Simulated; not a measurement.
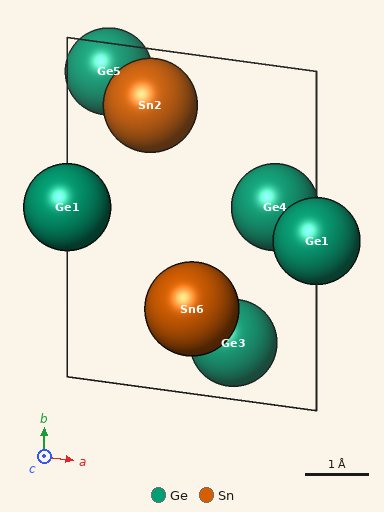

Starting structure of crystalline SnGe2 (set up in C2/m). Style: spheres-only. Shown: the cell of the calculation, along the c axis.

Case: 2 of 6 Ge sites taken by Sn, cell and atoms relaxed.

Theory: DFT r2SCAN, scalar-relativistic, plane waves, PAW.

Input file:
```yaml
crystal:
  lattice:
    - [0.0, 2.9862197487, -2.9862197487]
    - [5.9724394975, 0.0, 0.0]
    - [-2.9862197487, -5.9724394975, -2.9862197487]
  atoms:
    - { symbol: Ge, position: [0.0, 0.5, 0.0] }
    - { symbol: Sn, position: [0.3333333333, 0.8333333333, 0.6666666667] }
    - { symbol: Ge, position: [0.6666666667, 0.1666666667, 0.3333333333] }
    - { symbol: Ge, position: [0.8333333333, 0.5833333333, 0.6666666667] }
    - { symbol: Ge, position: [0.1666666667, 0.9166666667, 0.3333333333] }
    - { symbol: Sn, position: [0.5, 0.25, 0.0] }
basis:
  ecutwfc: 500
kpoints:
  mp_grid: { grid: [10, 10, 10] }
hamiltonian:
  xc: r2scan
scf:
  occupations: { method: gaussian, width: 0.1 }
output:
  forces: true
  stress: true
  eigenvalues: true
relax:
  adjacent_minimum: "off"
  f_tol: 0.015
  max_steps: 60
  cell: { stress_tol: 0.15 }
```

Command:
```bash
dft run input.yaml --threads 1 --pin off --max-ram 2560MiB --backend cpu --events-out ev --progress --plain --runs-dir out
```

Predict the outcome.

Over 4 accepted moves (5 points after the start) the energy falls by 80.1 meV per atom. The largest force component goes from 1.3 to 0.0028 eV/Å. The pressure goes from 1.35 to 0.00 GPa. The SCF was repeated once at an unchanged geometry on a basis and grid sized afresh for the cell, which shifted the energy by less than 0.05 meV per atom at most. The largest moves relative to the cell, 0.14 Å, are those of Ge1 and Ge4. Ge1 goes roughly along +b. By element the largest moves are Ge 0.14 Å, Sn 0.12 Å. Cell: a 4.223 → 4.224 Å (0.0 %), b 5.972 → 5.997 Å (+0.4 %), c 7.315 → 7.320 Å (+0.1 %), α 114.1° → 114.4°. Volume +0.2 %. Near-neighbour distances that change, for instance: Sn2–Sn6 2.586 → 2.827 Å, Ge1–Ge5 2.586 → 2.465 Å, Ge1–Ge4 2.586 → 2.467 Å, Ge3–Sn6 2.586 → 2.654 Å. Among the angles between lasting bonds that change: Ge4–Ge1–Ge5 109.5° → 115.1°, Ge3–Ge5–Ge3 109.5° → 113.9°, Ge1–Sn6–Ge3 109.5° → 113.2°. The space group stays C2/m (No. 12). The run took 8 min on 1 thread of AMD EPYC 9R45 96-Core Processor (Zen 5), with other jobs on the host, peak memory 2.2 GiB.

The end point in the same view:

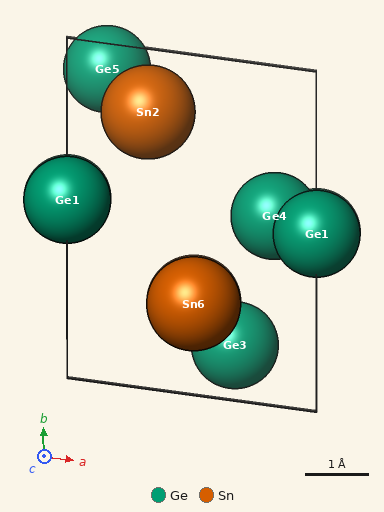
